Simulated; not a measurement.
# Calculations on TaRu

Part 1: A change

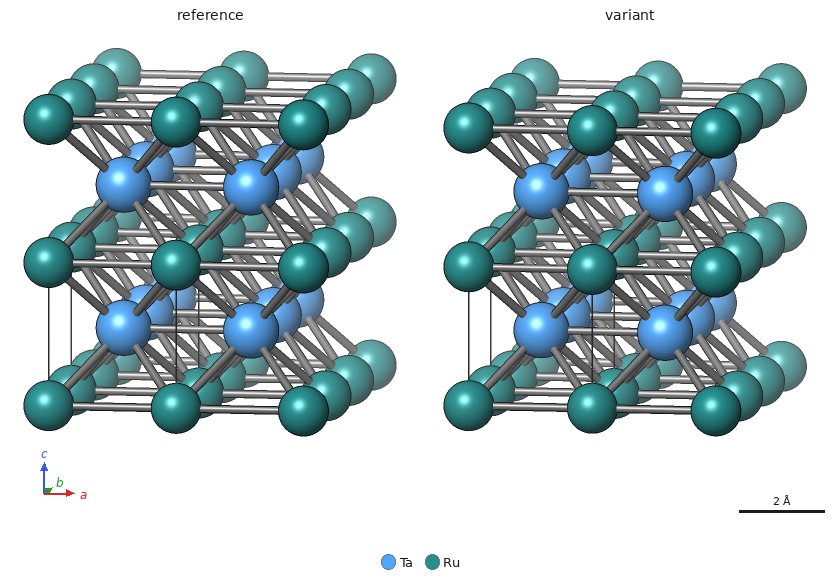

Left: a crystal of TaRu (set up in P4/mmm). Right: the same structure after one change, at the same scale. Style: ball-and-stick. Shown: the cell of the calculation, repeated 2 × 3 × 2 with one cell outlined, slightly off an axis.

These are results of DFT r2SCAN, scalar-relativistic, plane waves, PAW, not measurements. (plane-wave cutoff 500 eV; k-point mesh 18 × 18 × 16; occupations gaussian; smearing width 0.1 eV; no spin polarisation)

**What was changed?**

Equal strain along all axes, −3.0 %, is applied. Symmetry leaves the atoms no freedom, so this is a single point.

**How do the computed properties respond?**

Energy change: +118 meV per atom. The pressure goes from 0.0 to 29.9 GPa. The principal stresses (compression positive) are 28.9 GPa along c and 30.4 GPa across it. All forces vanish by symmetry. Both are metals. Near-neighbour distances before and after: Ta–Ta 3.043 → 2.952 Å, Ru–Ru 3.043 → 2.952 Å, Ru–Ta 2.740 → 2.658 Å. The space group stays P4/mmm (No. 123).

Part 2: Scan

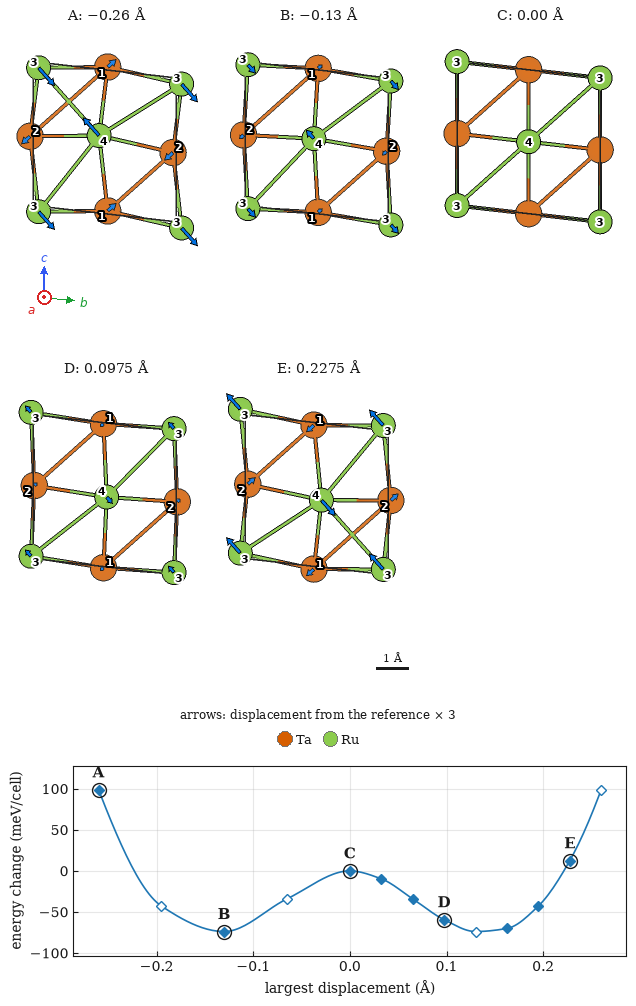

Energy scan for solid TaRu (P4/mmm), in which a normal mode of wave vector (0, 1/2, 1/2) of the primitive cell, folded into a doubled cell, is frozen in with the cell fixed, the amplitude being the largest displacement of an atom. The lettered frames are marked on the plot. Hollow markers are points alike by symmetry, not computed again. Style: ball-and-stick. Shown: the cell of the calculation, along the a axis. Blue arrows: displacements from the reference.

These are results of DFT PBEsol, scalar-relativistic, plane waves, PAW, not measurements. Settings: plane-wave cutoff 420 eV; k-point mesh 20 × 14 × 14; occupations gaussian; smearing width 0.15 eV; no spin polarisation. Energies (free energies at the smearing named) are counted from the relaxed crystal.

Question: Describe the profile.

Answer: The harmonic wavenumber of the mode is 133i cm⁻¹, so the reference is unstable against it. The lowest computed point lies at the amplitude −0.13 Å and 0.13 Å (by symmetry) (−73.9 meV/cell). A local maximum lies at 0.00 Å (0.0 meV/cell). The end points stand at 98.7 meV/cell (−0.26 Å) and 98.7 meV/cell (0.26 Å). The curve is a double well: the distortion gains at least 73.9 meV/cell. At the highest point the shortest interatomic distance is 2.65 Å, against 2.73 Å in the reference. The distortion takes the space group from P4/mmm to Cmmm.

Part 3: One mode

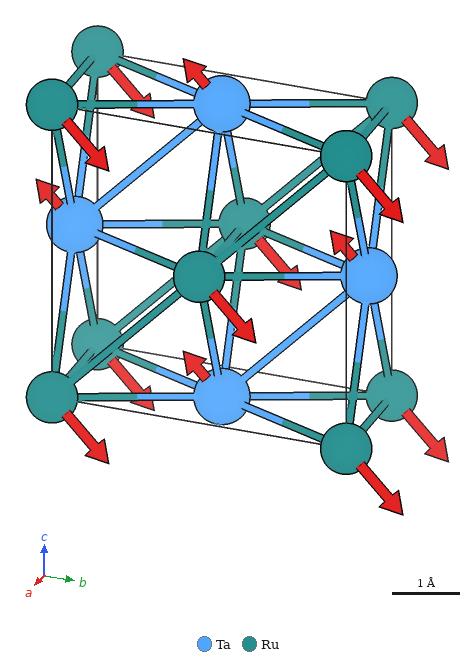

One vibrational mode of solid TaRu at the zone centre of a doubled cell. The red arrows give the relative displacements of the atoms. The picture is a ball-and-stick view of the cell of the calculation, seen slightly off an axis.

Level of theory: DFT PBEsol, scalar-relativistic, plane waves, PAW.

The input:
```yaml
crystal:
  lattice:
    - [-3.0234565505, 0.0, 0.0]
    - [0.0, 3.0234565505, 3.3872292745]
    - [0.0, 3.0234565505, -3.3872292745]
  atoms:
    - { symbol: Ta, position: [0.5, 0.5, 1.0] }
    - { symbol: Ta, position: [0.5, 0.0, 0.5] }
    - { symbol: Ru, position: [1.0, 0.0, 0.0] }
    - { symbol: Ru, position: [1.0, 0.5, 0.5] }
basis:
  ecutwfc: 420
kpoints:
  mp_grid: { grid: [20, 14, 14] }
hamiltonian:
  xc: pbesol
scf:
  occupations: { method: gaussian, width: 0.15 }
output:
  eigenvalues: true
phonons:
  method: fd
  supercell: [1, 1, 1]
  amplitude: 0.02
  eigenvectors: true
  dielectric: false
```

Launched with:
```bash
dft run input.yaml --threads 2 --pin off --max-ram 5120MiB --backend cpu --events-out ev --progress --plain --runs-dir out
```

> What mode is this, and where does it lie in the spectrum?

This is a non-degenerate mode at 146 cm⁻¹, level 5 of 8, counted from below (1 lower level is imaginary, so the structure is unstable) (the three translations aside). The Ru sublattice moves against the Ta sublattice, along [0 1 −1] of the drawn cell; the kinetic energy is shared as Ru 64 %, Ta 36 %. It repeats in both halves of the doubled cell: it is a zone-centre mode of the crystal.

Wall-clock times, where recorded: PBEsol single point (9 runs, 4 atoms), 14 to 17 s each on 2 threads of Intel Xeon 6975P-C (Granite Rapids); r2SCAN single point (2 atoms), 43 s on one thread of Intel Xeon Platinum 8259CL (Skylake/Cascade Lake); PBEsol phonon run, 2.6 min on 2 threads of Intel Xeon 6975P-C (Granite Rapids). This isn't a like-for-like benchmark. The hosts were shared with other jobs. The program was a development build.
